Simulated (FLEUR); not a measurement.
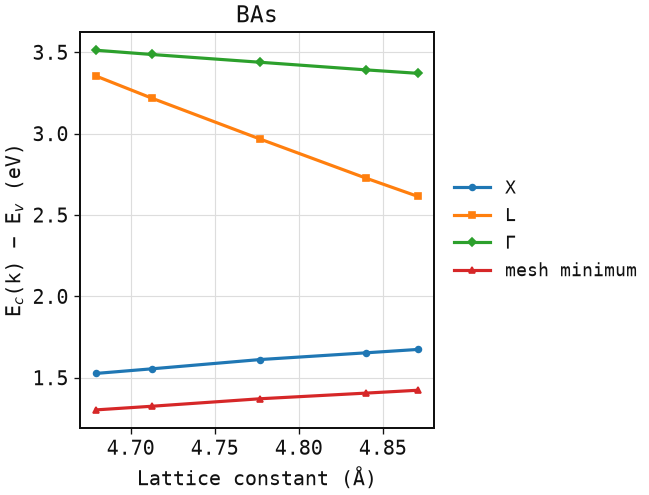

Lowest conduction level at each named k point, counted from the valence-band top at Γ, and the lowest one over the whole k mesh (the mesh minimum, which lies off these points).

System: zincblende BAs, space group F-43m (No. 216), 2 atoms in the primitive cell. The cell is scaled uniformly. Method: r2SCAN, all-electron, no spin polarisation, no spin-orbit coupling, 10×10×10 k mesh (FLEUR MaX-R8.1 (later development tree)).

### How does each level move from a = 4.679 Å to a = 4.871 Å?

X rises by 0.14 eV, L falls by 0.74 eV, Γ falls by 0.14 eV and the mesh minimum rises by 0.12 eV.

### What are the deformation potentials dE/d ln V?

Straight lines against ln V have slopes of +1.2 eV at X, −6.1 eV at L, −1.2 eV at Γ and +1.0 eV at the mesh minimum.

The values:
| cell | X (eV) | L (eV) | Γ (eV) | mesh minimum (eV) |
| --- | --- | --- | --- | --- |
| a = 4.679 Å | 1.53 | 3.35 | 3.51 | 1.30 |
| a = 4.712 Å | 1.55 | 3.22 | 3.49 | 1.32 |
| a = 4.777 Å | 1.61 | 2.97 | 3.44 | 1.37 |
| a = 4.840 Å | 1.65 | 2.73 | 3.39 | 1.40 |
| a = 4.871 Å | 1.67 | 2.61 | 3.37 | 1.42 |

The meta-GGA is that of a development version, with a GGA for the radial functions and cores and without core tails. Spin-orbit coupling is left out, which matters for As. LDA, GGA and most meta-GGA functionals understate gaps.

Run times: 5 timed runs behind this (r2SCAN equation of state; inputs of 2 atoms) took 86 s to 2.1 min of wall time each (median 2 min), on one thread of Intel Xeon Platinum 8259CL (Skylake/Cascade Lake). Launch command: `inpgen -f crystal.txt -profile fastHighL; fleur_MPI`. The hosts were shared with other jobs.
